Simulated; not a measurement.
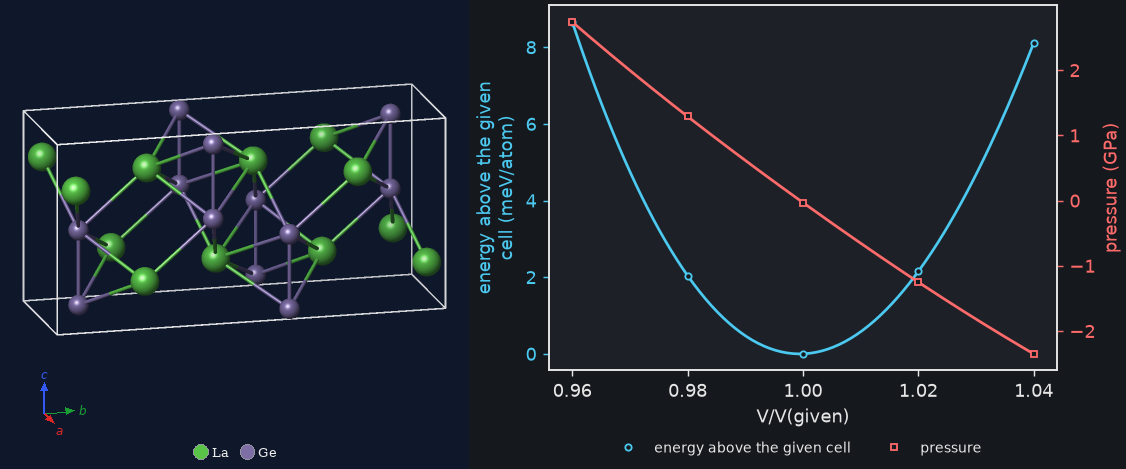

Plotted: energy above the given cell and pressure against V/V(given) for LaGe, space group Cmcm (No. 63). The conventional cell is drawn beside the plot.

Structure:
```
CELL_PARAMETERS angstrom
2.28485 -6.85242 0.00000
2.28485 6.85242 0.00000
0.00000 0.00000 6.73221
ATOMIC_POSITIONS crystal
La 0.95173 0.04827 0.75000
La 0.04827 0.95173 0.25000
La 0.77418 0.22582 0.25000
La 0.22582 0.77418 0.75000
Ge 0.59834 0.40166 0.55367
Ge 0.40166 0.59834 0.05367
Ge 0.40166 0.59834 0.44633
Ge 0.59834 0.40166 0.94633
```

Calculation: plane-wave density functional theory, PAW datasets, Gaussian smearing 0.05 eV: equation of state, the given zero-pressure cell scaled in volume with shape and atoms relaxed (as far as symmetry leaves them free). Level: RPBE with D4, no spin polarisation. The state reached is without moments.

- exact exchange fraction: 0
- fraction rule: fixed
- exchange screening: 0 1/Å
- wave cutoff: 420 eV
- k mesh: 6×6×4

V(given) is 26.35 Å³/atom.

### Where is the energy above the given cell lowest, and are there other minima?

The lowest computed point is at V/V(given) 1.00 (0.00 meV/atom), and no other minimum shows among the points.

### Read off the course of the pressure.

It falls from 2.74 GPa at V/V(given) 0.96 to −2.35 GPa at 1.04, and changes sign near 1.00.

Caveats: no spin-orbit coupling, which matters for these elements.

The computed values:

```csv
V/V(given),energy above the given cell (meV/atom),pressure (GPa)
0.96,8.66,2.74
0.98,2.04,1.29
1.00,0.00,-0.03
1.02,2.15,-1.25
1.04,8.11,-2.35
```

Run times: 5 of the runs behind this (inputs of 8 atoms) needed 12 to 23 s of wall time each (median 21 s), on 8 threads of Arm Neoverse V2. Launch command: `dft run input.yaml --threads 8 --pin off --max-ram 12288MiB --backend cpu --events-out ev --progress --plain --runs-dir out`. The hosts were shared, so the times are rough. The program was a development build.
